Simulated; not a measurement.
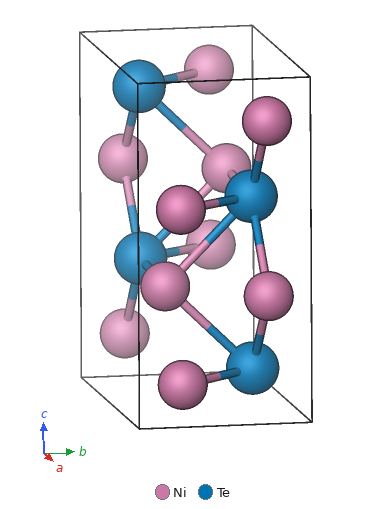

Figure: ball-and-stick view slightly off an axis. Lines trace the edges of the conventional unit cell.

Contacts drawn as bonds: Ni–Te up to 3.22 Å (cut-off distances).

Which compound is drawn?

Ni3Te2. The cell holds 6 Ni, 4 Te, counting shared atoms by their share.

Identify the space group.

P2_1/m (No. 11), with Ni on 2e, Ni on 2e, Ni on 2e, Te on 2e and Te on 2e.

What kind of network do the bonds form?

The bonds build a three-dimensional framework.

The structure comes from a structure listed in the Materials Project. It is drawn as it came out of a relaxation with DFT PBE, scalar-relativistic, plane waves, PAW.

The PBE cell relaxation behind this (10 atoms in its input) took 4.7 min of wall time on 4 threads of Arm Neoverse V1, with a peak memory of 1.7 GiB. The host was shared with other jobs. The program was a development build.
